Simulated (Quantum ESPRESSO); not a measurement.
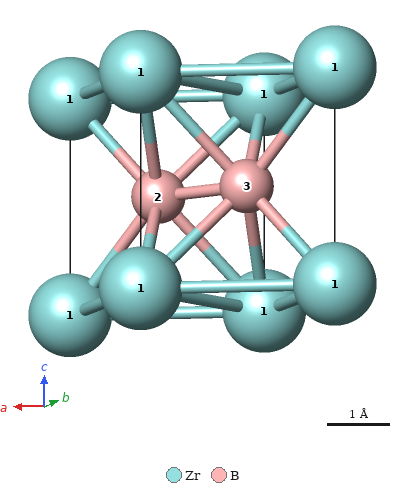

The structure (ball-and-stick view of the cell of the calculation, seen at an oblique angle; atoms are numbered from 1 in the order of the input).

## Run report: ZrB2, band-structure run (part 1 of 2)

The run: band-structure run of ZrB2 (3 atoms in the cell). Method and program: Kohn-Sham DFT of a periodic cell, LDA, PseudoDojo 0.4.1 SR LDA standard, no spin polarisation (Quantum ESPRESSO 7.5).

The structure derives from an entry of the Crystallography Open Database.

Input:
```
&CONTROL
  calculation = 'scf'
  prefix = 'pwscf'
  outdir = './tmp'
  pseudo_dir = './pseudo'
  tprnfor = .true.
  tstress = .true.
  disk_io = 'low'
/
&SYSTEM
  ibrav = 0
  celldm(1) = 8
  nat = 3
  ntyp = 2
  ecutwfc = 76
  nbnd = 15
  occupations = 'smearing'
  smearing = 'fd'
  degauss = 0.00367493
/
&ELECTRONS
  conv_thr = 6d-10
  electron_maxstep = 120
  mixing_beta = 0.5
/
ATOMIC_SPECIES
Zr    91.2240 Zr.upf
B     10.8100 B.upf
CELL_PARAMETERS alat
  0.7488039768830   0.0000000000000   0.0000000000000
 -0.3744019884415   0.6484832664362   0.0000000000000
  0.0000000000000   0.0000000000000   0.8345502997879
ATOMIC_POSITIONS crystal
Zr     0.0000000000    0.0000000000    0.0000000000
B      0.6666666667    0.3333333333    0.5000000000
B      0.3333333333    0.6666666667    0.5000000000
K_POINTS automatic
10 10 8 0 0 0
```

File pp_density.in:
```
&INPUTPP
  prefix = 'pwscf'
  outdir = './tmp'
  filplot = 'density.dat'
  plot_num = 0
/
&PLOT
  nfile = 1
  filepp(1) = 'density.dat'
  iflag = 3
  output_format = 6
  fileout = 'density.cube'
/
```

File pp_potential.in:
```
&INPUTPP
  prefix = 'pwscf'
  outdir = './tmp'
  filplot = 'potential.dat'
  plot_num = 11
/
&PLOT
  nfile = 1
  filepp(1) = 'potential.dat'
  iflag = 3
  output_format = 6
  fileout = 'potential.cube'
/
```

File pp_elf.in:
```
&INPUTPP
  prefix = 'pwscf'
  outdir = './tmp'
  filplot = 'elf.dat'
  plot_num = 8
/
&PLOT
  nfile = 1
  filepp(1) = 'elf.dat'
  iflag = 3
  output_format = 6
  fileout = 'elf.cube'
/
```

File bands.in:
```
&CONTROL
  calculation = 'bands'
  prefix = 'pwscf'
  outdir = './tmp'
  pseudo_dir = './pseudo'
  disk_io = 'low'
  verbosity = 'high'
/
&SYSTEM
  ibrav = 0
  celldm(1) = 8
  nat = 3
  ntyp = 2
  ecutwfc = 76
  nbnd = 15
  occupations = 'smearing'
  smearing = 'fd'
  degauss = 0.00367493
/
&ELECTRONS
  conv_thr = 1d-08
  electron_maxstep = 120
  mixing_beta = 0.5
  diago_full_acc = .true.
  startingwfc = 'random'
/
ATOMIC_SPECIES
Zr    91.2240 Zr.upf
B     10.8100 B.upf
CELL_PARAMETERS alat
  0.7488039768830   0.0000000000000   0.0000000000000
 -0.3744019884415   0.6484832664362   0.0000000000000
  0.0000000000000   0.0000000000000   0.8345502997879
ATOMIC_POSITIONS crystal
Zr     0.0000000000    0.0000000000    0.0000000000
B      0.6666666667    0.3333333333    0.5000000000
B      0.3333333333    0.6666666667    0.5000000000
K_POINTS crystal
60
 0.0000000000  0.0000000000  0.0000000000 1
 0.0714285714  0.0000000000  0.0000000000 1
 0.1428571429  0.0000000000  0.0000000000 1
 0.2142857143  0.0000000000  0.0000000000 1
 0.2857142857  0.0000000000  0.0000000000 1
 0.3571428571  0.0000000000  0.0000000000 1
 0.4285714286  0.0000000000  0.0000000000 1
 0.5000000000  0.0000000000  0.0000000000 1
 0.4583333333  0.0833333333  0.0000000000 1
 0.4166666667  0.1666666667  0.0000000000 1
 0.3750000000  0.2500000000  0.0000000000 1
 0.3333333333  0.3333333333  0.0000000000 1
 0.2916666667  0.2916666667  0.0000000000 1
 0.2500000000  0.2500000000  0.0000000000 1
 0.2083333333  0.2083333333  0.0000000000 1
 0.1666666667  0.1666666667  0.0000000000 1
 0.1250000000  0.1250000000  0.0000000000 1
 0.0833333333  0.0833333333  0.0000000000 1
 0.0416666667  0.0416666667  0.0000000000 1
 0.0000000000  0.0000000000  0.0000000000 1
 0.0000000000  0.0000000000  0.1000000000 1
 0.0000000000  0.0000000000  0.2000000000 1
 0.0000000000  0.0000000000  0.3000000000 1
 0.0000000000  0.0000000000  0.4000000000 1
 0.0000000000  0.0000000000  0.5000000000 1
 0.0714285714  0.0000000000  0.5000000000 1
 0.1428571429  0.0000000000  0.5000000000 1
 0.2142857143  0.0000000000  0.5000000000 1
 0.2857142857  0.0000000000  0.5000000000 1
 0.3571428571  0.0000000000  0.5000000000 1
 0.4285714286  0.0000000000  0.5000000000 1
 0.5000000000  0.0000000000  0.5000000000 1
 0.4583333333  0.0833333333  0.5000000000 1
 0.4166666667  0.1666666667  0.5000000000 1
 0.3750000000  0.2500000000  0.5000000000 1
 0.3333333333  0.3333333333  0.5000000000 1
 0.3000000000  0.3000000000  0.5000000000 1
 0.2666666667  0.2666666667  0.5000000000 1
 0.2333333333  0.2333333333  0.5000000000 1
 0.2000000000  0.2000000000  0.5000000000 1
 0.1666666667  0.1666666667  0.5000000000 1
 0.1333333333  0.1333333333  0.5000000000 1
 0.1000000000  0.1000000000  0.5000000000 1
 0.0666666667  0.0666666667  0.5000000000 1
 0.0333333333  0.0333333333  0.5000000000 1
 0.0000000000  0.0000000000  0.5000000000 1
 0.5000000000  0.0000000000  0.5000000000 1
 0.5000000000  0.0000000000  0.4166666667 1
 0.5000000000  0.0000000000  0.3333333333 1
 0.5000000000  0.0000000000  0.2500000000 1
 0.5000000000  0.0000000000  0.1666666667 1
 0.5000000000  0.0000000000  0.0833333333 1
 0.5000000000  0.0000000000  0.0000000000 1
 0.3333333333  0.3333333333  0.0000000000 1
 0.3333333333  0.3333333333  0.0833333333 1
 0.3333333333  0.3333333333  0.1666666667 1
 0.3333333333  0.3333333333  0.2500000000 1
 0.3333333333  0.3333333333  0.3333333333 1
 0.3333333333  0.3333333333  0.4166666667 1
 0.3333333333  0.3333333333  0.5000000000 1
```

Machine: 1 thread of Arm Neoverse V2, 24 GiB of memory available, shared host.

Launch command:
```bash
OMP_NUM_THREADS=1 pw.x -in pw.in > pw.out
OMP_NUM_THREADS=1 pp.x -in pp_density.in > pp_density.out
OMP_NUM_THREADS=1 pp.x -in pp_potential.in > pp_potential.out
OMP_NUM_THREADS=1 pp.x -in pp_elf.in > pp_elf.out
OMP_NUM_THREADS=1 pw.x -in bands.in > bands.out
```

Log:
```
This program is part of the open-source Quantum ESPRESSO suite
     for quantum simulation of materials; please cite
         "P. Giannozzi et al., J. Phys.:Condens. Matter 21 395502 (2009);
         "P. Giannozzi et al., J. Phys.:Condens. Matter 29 465901 (2017);
         "P. Giannozzi et al., J. Chem. Phys. 152 154105 (2020);
          URL
     in publications or presentations arising from this work. More details at

     Message from routine setup:
     using ibrav=0 with symmetry is DISCOURAGED, use correct ibrav instead

     G-vector sticks info
     --------------------
     sticks:   dense  smooth     PW     G-vecs:    dense   smooth      PW
     Sum         745     745    223                18541    18541    3027

     Using Slab Decomposition

     bravais-lattice index     =            0
     lattice parameter (alat)  =       8.0000  a.u.
     unit-cell volume          =     207.4863 (a.u.)^3
     number of atoms/cell      =            3
     number of atomic types    =            2
     number of electrons       =        18.00
     number of Kohn-Sham states=           15
     kinetic-energy cutoff     =      76.0000  Ry
     charge density cutoff     =     304.0000  Ry
     scf convergence threshold =      6.0E-10
     mixing beta               =       0.5000
     number of iterations used =            8  plain     mixing
     Exchange-correlation= SLA  PW   NOGX NOGC
                           (   1   4   0   0   0   0   0)

     celldm(1)=   8.000000  celldm(2)=   0.000000  celldm(3)=   0.000000
     celldm(4)=   0.000000  celldm(5)=   0.000000  celldm(6)=   0.000000

     crystal axes: (cart. coord. in units of alat)
               a(1) = (   0.748804   0.000000   0.000000 )
               a(2) = (  -0.374402   0.648483   0.000000 )
               a(3) = (   0.000000   0.000000   0.834550 )

     reciprocal axes: (cart. coord. in units 2 pi/alat)
               b(1) = (  1.335463  0.771030 -0.000000 )
               b(2) = (  0.000000  1.542060  0.000000 )
               b(3) = (  0.000000 -0.000000  1.198250 )

     PseudoPot. # 1 for Zr read from file:
     Zr.upf
     Pseudo is Norm-conserving + core correction, Zval = 12.0
     Generated using ONCVPSP code by D. R. Hamann
     Using radial grid of 1584 points,  6 beta functions with:
                l(1) =   0
                l(2) =   0
                l(3) =   1
                l(4) =   1
                l(5) =   2
                l(6) =   2

     PseudoPot. # 2 for B  read from file:
     B.upf
     Pseudo is Norm-conserving + core correction, Zval =  3.0
     Generated using ONCVPSP code by D. R. Hamann
     Using radial grid of 1498 points,  4 beta functions with:
                l(1) =   0
                l(2) =   0
                l(3) =   1
                l(4) =   1

     atomic species   valence    mass     pseudopotential
     Zr               12.00    91.22400     Zr( 1.00)
     B                 3.00    10.81000     B ( 1.00)

     24 Sym. Ops., with inversion, found

   Cartesian axes

     site n.     atom                  positions (alat units)
         1        Zr     tau(   1) = (   0.0000000   0.0000000   0.0000000  )
         2        B      tau(   2) = (   0.3744020   0.2161611   0.4172751  )
         3        B      tau(   3) = (  -0.0000000   0.4323222   0.4172751  )

     number of k points=    70  Fermi-Dirac smearing, width (Ry)=  0.0037
                       cart. coord. in units 2pi/alat
        k(    1) = (   0.0000000   0.0000000   0.0000000), wk =   0.0025000
        k(    2) = (   0.0000000   0.0000000   0.1497813), wk =   0.0050000
        k(    3) = (   0.0000000   0.0000000   0.2995625), wk =   0.0050000
        k(    4) = (   0.0000000   0.0000000   0.4493438), wk =   0.0050000
        k(    5) = (   0.0000000   0.0000000  -0.5991251), wk =   0.0025000
        k(    6) = (   0.0000000   0.1542060   0.0000000), wk =   0.0150000
        k(    7) = (   0.0000000   0.1542060   0.1497813), wk =   0.0300000
        k(    8) = (   0.0000000   0.1542060   0.2995625), wk =   0.0300000
        k(    9) = (   0.0000000   0.1542060   0.4493438), wk =   0.0300000
        k(   10) = (   0.0000000   0.1542060  -0.5991251), wk =   0.0150000
        k(   11) = (   0.0000000   0.3084120   0.0000000), wk =   0.0150000
        k(   12) = (   0.0000000   0.3084120   0.1497813), wk =   0.0300000
        k(   13) = (   0.0000000   0.3084120   0.2995625), wk =   0.0300000
        k(   14) = (   0.0000000   0.3084120   0.4493438), wk =   0.0300000
        k(   15) = (   0.0000000   0.3084120  -0.5991251), wk =   0.0150000
        k(   16) = (   0.0000000   0.4626180   0.0000000), wk =   0.0150000
        k(   17) = (   0.0000000   0.4626180   0.1497813), wk =   0.0300000
        k(   18) = (   0.0000000   0.4626180   0.2995625), wk =   0.0300000
        k(   19) = (   0.0000000   0.4626180   0.4493438), wk =   0.0300000
        k(   20) = (   0.0000000   0.4626180  -0.5991251), wk =   0.0150000
        k(   21) = (   0.0000000   0.6168239   0.0000000), wk =   0.0150000
        k(   22) = (   0.0000000   0.6168239   0.1497813), wk =   0.0300000
        k(   23) = (   0.0000000   0.6168239   0.2995625), wk =   0.0300000
        k(   24) = (   0.0000000   0.6168239   0.4493438), wk =   0.0300000
        k(   25) = (   0.0000000   0.6168239  -0.5991251), wk =   0.0150000
        k(   26) = (   0.0000000  -0.7710299   0.0000000), wk =   0.0075000
        k(   27) = (   0.0000000  -0.7710299   0.1497813), wk =   0.0150000
        k(   28) = (   0.0000000  -0.7710299   0.2995625), wk =   0.0150000
        k(   29) = (   0.0000000  -0.7710299   0.4493438), wk =   0.0150000
        k(   30) = (   0.0000000  -0.7710299  -0.5991251), wk =   0.0075000
        k(   31) = (   0.1335463   0.2313090   0.0000000), wk =   0.0150000
        k(   32) = (   0.1335463   0.2313090   0.1497813), wk =   0.0300000
        k(   33) = (   0.1335463   0.2313090   0.2995625), wk =   0.0300000
        k(   34) = (   0.1335463   0.2313090   0.4493438), wk =   0.0300000
        k(   35) = (   0.1335463   0.2313090  -0.5991251), wk =   0.0150000
        k(   36) = (   0.1335463   0.3855150   0.0000000), wk =   0.0300000
        k(   37) = (   0.1335463   0.3855150   0.1497813), wk =   0.0600000
        k(   38) = (   0.1335463   0.3855150   0.2995625), wk =   0.0600000
        k(   39) = (   0.1335463   0.3855150   0.4493438), wk =   0.0600000
        k(   40) = (   0.1335463   0.3855150  -0.5991251), wk =   0.0300000
        k(   41) = (   0.1335463   0.5397209   0.0000000), wk =   0.0300000
        k(   42) = (   0.1335463   0.5397209   0.1497813), wk =   0.0600000
        k(   43) = (   0.1335463   0.5397209   0.2995625), wk =   0.0600000
        k(   44) = (   0.1335463   0.5397209   0.4493438), wk =   0.0600000
        k(   45) = (   0.1335463   0.5397209  -0.5991251), wk =   0.0300000
        k(   46) = (   0.1335463   0.6939269   0.0000000), wk =   0.0300000
        k(   47) = (   0.1335463   0.6939269   0.1497813), wk =   0.0600000
        k(   48) = (   0.1335463   0.6939269   0.2995625), wk =   0.0600000
        k(   49) = (   0.1335463   0.6939269   0.4493438), wk =   0.0600000
        k(   50) = (   0.1335463   0.6939269  -0.5991251), wk =   0.0300000
        k(   51) = (   0.2670926   0.4626180   0.0000000), wk =   0.0150000
        k(   52) = (   0.2670926   0.4626180   0.1497813), wk =   0.0300000
        k(   53) = (   0.2670926   0.4626180   0.2995625), wk =   0.0300000
        k(   54) = (   0.2670926   0.4626180   0.4493438), wk =   0.0300000
        k(   55) = (   0.2670926   0.4626180  -0.5991251), wk =   0.0150000
        k(   56) = (   0.2670926   0.6168239   0.0000000), wk =   0.0300000
        k(   57) = (   0.2670926   0.6168239   0.1497813), wk =   0.0600000
        k(   58) = (   0.2670926   0.6168239   0.2995625), wk =   0.0600000
        k(   59) = (   0.2670926   0.6168239   0.4493438), wk =   0.0600000
        k(   60) = (   0.2670926   0.6168239  -0.5991251), wk =   0.0300000
        k(   61) = (   0.2670926   0.7710299   0.0000000), wk =   0.0150000
        k(   62) = (   0.2670926   0.7710299   0.1497813), wk =   0.0300000
        k(   63) = (   0.2670926   0.7710299   0.2995625), wk =   0.0300000
        k(   64) = (   0.2670926   0.7710299   0.4493438), wk =   0.0300000
        k(   65) = (   0.2670926   0.7710299  -0.5991251), wk =   0.0150000
        k(   66) = (   0.4006389   0.6939269   0.0000000), wk =   0.0150000
        k(   67) = (   0.4006389   0.6939269   0.1497813), wk =   0.0300000
        k(   68) = (   0.4006389   0.6939269   0.2995625), wk =   0.0300000
        k(   69) = (   0.4006389   0.6939269   0.4493438), wk =   0.0300000
        k(   70) = (   0.4006389   0.6939269  -0.5991251), wk =   0.0150000

     Dense  grid:    18541 G-vectors     FFT dimensions: (  36,  36,  40)

     Initial potential from superposition of free atoms

     starting charge      17.9976, renormalised to      18.0000
     Starting wfcs are   18 randomized atomic wfcs

     Self-consistent Calculation

     iteration #  1     ecut=    76.00 Ry     beta= 0.50
     Davidson diagonalization with overlap
     ethr =  1.00E-02,  avg # of iterations =  2.8

     total energy              =    -113.34935893 Ry
     estimated scf accuracy    <       0.27162083 Ry

     iteration #  2     ecut=    76.00 Ry     beta= 0.50
     Davidson diagonalization with overlap
     ethr =  1.51E-03,  avg # of iterations =  2.2

     total energy              =    -113.42748900 Ry
     estimated scf accuracy    <       0.04198354 Ry

     iteration #  3     ecut=    76.00 Ry     beta= 0.50
     Davidson diagonalization with overlap
     ethr =  2.33E-04,  avg # of iterations =  2.3

     total energy              =    -113.43638936 Ry
     estimated scf accuracy    <       0.00074848 Ry

     iteration #  4     ecut=    76.00 Ry     beta= 0.50
     Davidson diagonalization with overlap
     ethr =  4.16E-06,  avg # of iterations =  7.1

     total energy              =    -113.43656591 Ry
     estimated scf accuracy    <       0.00003381 Ry

     iteration #  5     ecut=    76.00 Ry     beta= 0.50
     Davidson diagonalization with overlap
     ethr =  1.88E-07,  avg # of iterations =  2.1

     total energy              =    -113.43656985 Ry
     estimated scf accuracy    <       0.00000207 Ry

     iteration #  6     ecut=    76.00 Ry     beta= 0.50
     Davidson diagonalization with overlap
     ethr =  1.15E-08,  avg # of iterations =  2.1

     total energy              =    -113.43657016 Ry
     estimated scf accuracy    <       0.00000002 Ry

     iteration #  7     ecut=    76.00 Ry     beta= 0.50
     Davidson diagonalization with overlap
     ethr =  1.35E-10,  avg # of iterations =  4.1

     total energy              =    -113.43657018 Ry
     estimated scf accuracy    <          2.8E-09 Ry

     iteration #  8     ecut=    76.00 Ry     beta= 0.50
     Davidson diagonalization with overlap
     ethr =  1.53E-11,  avg # of iterations =  1.8

     End of self-consistent calculation

          k = 0.0000 0.0000 0.0000 (  2329 PWs)   bands (ev):

   -32.9040 -11.1420 -10.5853 -10.5853   3.0198  12.9781  12.9781  13.0116
    13.3011  18.9761  18.9761  19.7432  19.7432  20.6396  20.7932

          k = 0.0000 0.0000 0.1498 (  2329 PWs)   bands (ev):

   -32.9012 -11.1976 -10.5815 -10.5815   3.2508  11.8168  13.1251  13.1251
    14.4244  18.0242  18.0242  19.2860  19.2860  20.6433  22.0887

          k = 0.0000 0.0000 0.2996 (  2317 PWs)   bands (ev):

   -32.8943 -11.3285 -10.5723 -10.5723   3.8730  10.4489  13.5531  13.5531
    15.6735  16.8980  16.8980  18.2131  18.2131  20.6527  23.1359

          k = 0.0000 0.0000 0.4493 (  2304 PWs)   bands (ev):

   -32.8873 -11.4553 -10.5631 -10.5631   4.6594   9.2340  14.1941  14.1941
    16.1742  16.1742  16.8391  17.0289  17.0289  20.6629  22.9992

          k = 0.0000 0.0000-0.5991 (  2322 PWs)   bands (ev):

   -32.8845 -11.5066 -10.5593 -10.5593   5.0899   8.6650  14.6560  14.6560
    15.9274  15.9274  16.3637  16.3637  17.3940  20.6672  22.9442

          k = 0.0000 0.1542 0.0000 (  2335 PWs)   bands (ev):

   -32.8929 -11.1255 -10.6823 -10.6064   3.2190  12.4272  12.9841  13.0807
    13.1997  18.7586  18.8550  19.1571  19.2857  21.4311  21.4483

          k = 0.0000 0.1542 0.1498 (  2335 PWs)   bands (ev):

   -32.8901 -11.1802 -10.6777 -10.6024   3.4389  11.8855  12.5427  13.0821
    14.2718  17.7676  17.8394  19.4880  19.5992  21.4598  21.8103

          k = 0.0000 0.1542 0.2996 (  2326 PWs)   bands (ev):

   -32.8832 -11.3089 -10.6669 -10.5928   4.0253  10.5907  12.8453  13.3321
    15.2722  16.8226  16.9583  18.6087  18.8914  21.4996  22.9945

          k = 0.0000 0.1542 0.4493 (  2332 PWs)   bands (ev):

   -32.8764 -11.4335 -10.6562 -10.5832   4.7475   9.4655  13.2222  13.5884
    15.7055  16.4653  16.8549  17.7019  17.8274  21.5433  23.2975

          k = 0.0000 0.1542-0.5991 (  2336 PWs)   bands (ev):

   -32.8735 -11.4839 -10.6518 -10.5792   5.1267   8.9577  13.4121  13.6857
    15.6712  16.6454  16.8950  17.1240  17.5463  21.5628  23.3257

          k = 0.0000 0.3084 0.0000 (  2326 PWs)   bands (ev):

   -32.8637 -11.0820 -10.9288 -10.6611   3.7844  11.2001  12.6037  12.9423
    13.5478  17.8180  18.5593  18.9173  19.5294  21.8677  22.3429

          k = 0.0000 0.3084 0.1498 (  2339 PWs)   bands (ev):
```

Run time: the LDA band structure behind this (3 atoms in its input) needed 56 s (wall time) on one thread of Arm Neoverse V2. The machine was shared with other jobs.
